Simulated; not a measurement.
**LiMnO$_{2}$: density, localisation and related maps**

The calculation's input:

```
crystal:
  lattice:
    - [1.4696957721, 0.8485292496, 4.7495254057]
    - [-1.4696957721, 0.8485292496, 4.7495254057]
    - [0.0, -1.6970584993, 4.7495254057]
  atoms:
    - { symbol: Li, position: [0.5, 0.5, 0.5] }
    - { symbol: Mn, position: [0.0, 0.0, 0.0], spin: 4.0 }
    - { symbol: O, position: [0.25758, 0.25758, 0.25758] }
    - { symbol: O, position: [0.74242, 0.74242, 0.74242] }
basis:
  ecutwfc: 420
kpoints:
  mp_grid: { grid: [18, 18, 18] }
hamiltonian:
  xc: pbe
scf:
  occupations: { method: gaussian, width: 0.1 }
  lower_state_search: "off"
output:
  forces: true
  stress: true
  eigenvalues: true
  populations: true
  write_density: true
  write_potential: true
  elf: true
  volumetric_format: npy
magnetization:
  spin_polarized: true
```

Launched as:

```sh
dft run input.yaml --threads 1 --pin off --max-ram 2560MiB --backend cpu --events-out ev --progress --plain --runs-dir out
```

Below, planes, directions and counts refer to the conventional cell (a = 2.94 Å, b = 2.94 Å, c = 14.25 Å, α = 90.00°, β = 90.00°, γ = 120.00°).

Space group R-3m; a structure from a database of computed crystals, not necessarily the ambient phase; not relaxed (largest force 0.3 eV/Å); computed pressure about 6 GPa in this cell; spin-polarised.

All numbers below come from DFT PBE, scalar-relativistic, plane waves, PAW.

Core electrons are frozen (PAW), and the valence fields are smoothed inside the atomic spheres.

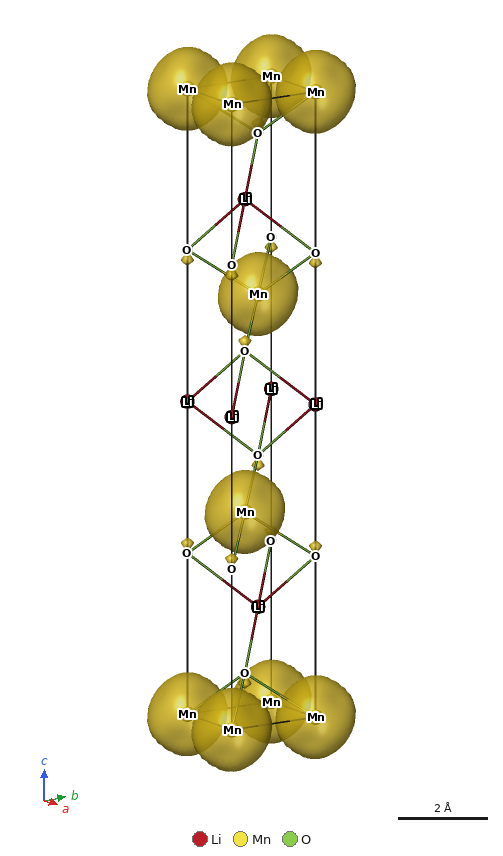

Figure 1. Isosurface of the spin density (up minus down) at +0.2 e/Å³ (yellow), seen slightly off an axis. Sticks mark near contacts.

> Describe the spin distribution.

The spin density sits on Mn: +3.2 μB (×3) in one cell of 12 atoms, with smaller moments on O (up to +0.09 μB): parallel moments, as they must be, since the calculation's own cell holds one magnetic site. The cell of the calculation (4 atoms) carries 3.9 μB of net spin moment.

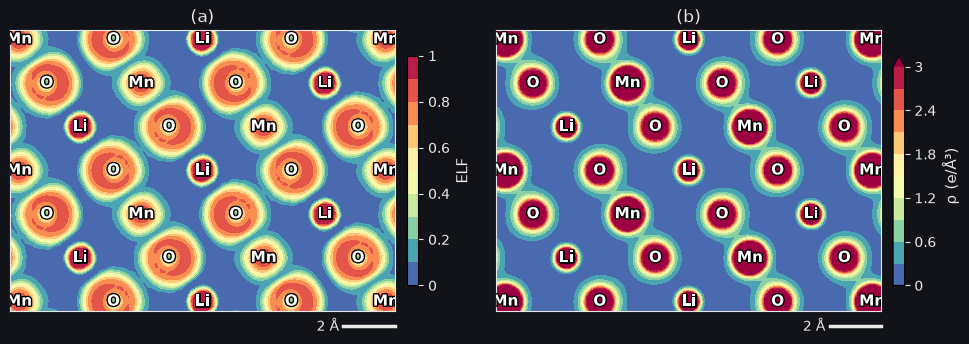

Figure 2. (a) ELF; (b) valence pseudo-density on the (110) plane of the conventional cell.

> Interpret the plot.

The section cuts through Li, Mn and O sites.
Mn–O (2.01 Å): ρ is about 0.6 e/Å³ halfway; the ELF peaks at about 0.80 in the valence shell of O, 0.6 Å from its nucleus, and is about 0.20 at the midpoint (no shared electron pair shows on this line).
Li–O (2.13 Å): ρ is about 0.24 e/Å³ halfway; the ELF peaks at about 0.85 in the valence shell of O, 0.6 Å from its nucleus, and is about 0.45 at the midpoint.
Between the atoms the lowest density in this plane is 0.05 e/Å³.
The features right at Li and Mn lie inside the PAW spheres, where the map follows smoothed inner orbitals and isn't to be read closely.

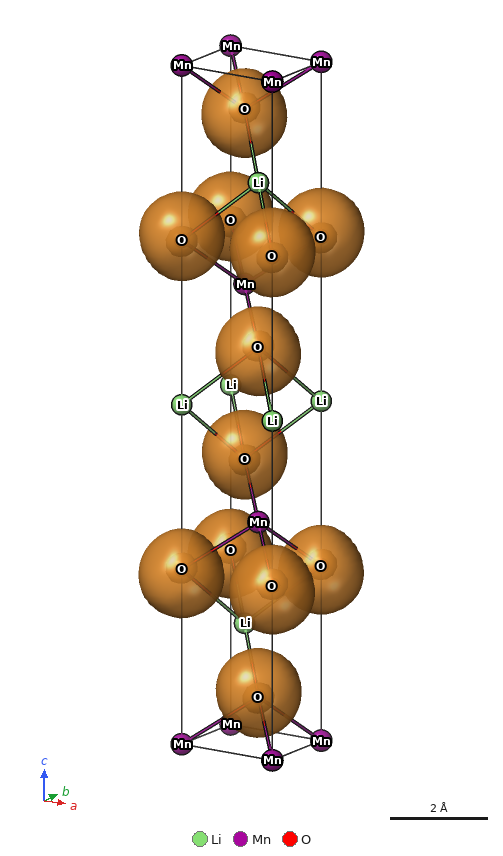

Figure 3. Isosurface of the electron localisation function at 0.65 (orange), seen slightly off an axis. Core shells and regions of very low density are left out. Sticks mark near contacts.

> Where are the electrons localised?

The ELF exceeds this value in six regions wrapped around O (the valence shell of each), counted in one cell of 12 atoms. Any copies at cell faces, edges or corners count once.

> Does the calculation give a band gap?

It has no gap at the Fermi level in this calculation; for some compounds with open d or f shells that is a failure of the functional, or of the magnetic order tried, and not a property.

The PBE single point behind this (4 atoms in its input) took 45 s of wall time on one thread of Intel Xeon 6975P-C (Granite Rapids), with a peak memory of 0.88 GiB. The host was shared with other jobs. The program was a development build.
